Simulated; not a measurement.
System: I.

```yaml
crystal:
  lattice:
    - [1.41864, 0.00000, 4.51737]
    - [0.00000, -7.26858, 0.00000]
    - [1.66807, 0.00000, -2.41857]
  atoms:
    - { symbol: I, position: [0.00000, 0.50000, 0.50000] }
    - { symbol: I, position: [0.50000, 0.00000, 0.50000] }
```

Space group C2/m; a cell that goes back to a database of computed crystals (as listed there, or changed since), not necessarily the ambient phase.

The calculation used an electronic-structure code, DFT PBE+D3(BJ), spin-orbit coupling, plane waves, PAW.

Question: Predict the valence pseudo-density and electron localisation function between the atoms.

Answer: I–I (2.94 Å): ρ is about 0.31 e/Å³ halfway; the ELF is about 0.40 at the midpoint.

Question: Metal or insulator at this level of theory?

Answer: It is gapless in this calculation (a metal or semimetal).

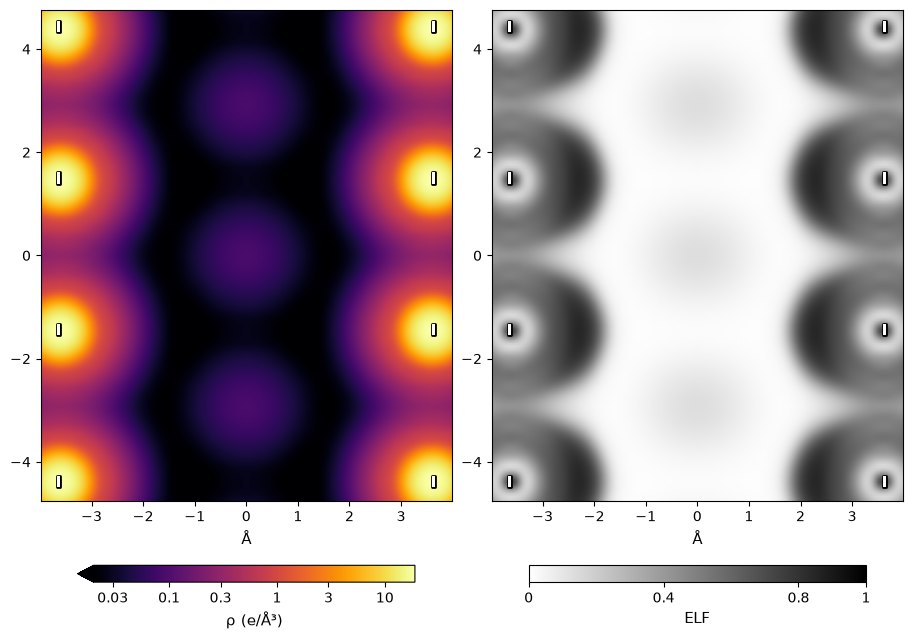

Computed valence pseudo-density and electron localisation function on the (100) plane of the conventional cell, in this order. 

Core electrons are frozen (PAW), and the valence fields are smoothed inside the atomic spheres.

Cost: the PBE+D3(BJ) single point with spin-orbit coupling behind this needed 4.7 min of wall time on one thread of Arm Neoverse N1, with a peak memory of 1.2 GiB. Launch command: `dft run input.yaml --threads 1 --pin off --max-ram 2560MiB --backend cpu --events-out ev --progress --plain --runs-dir out`. The host was shared, and the program was a development build.
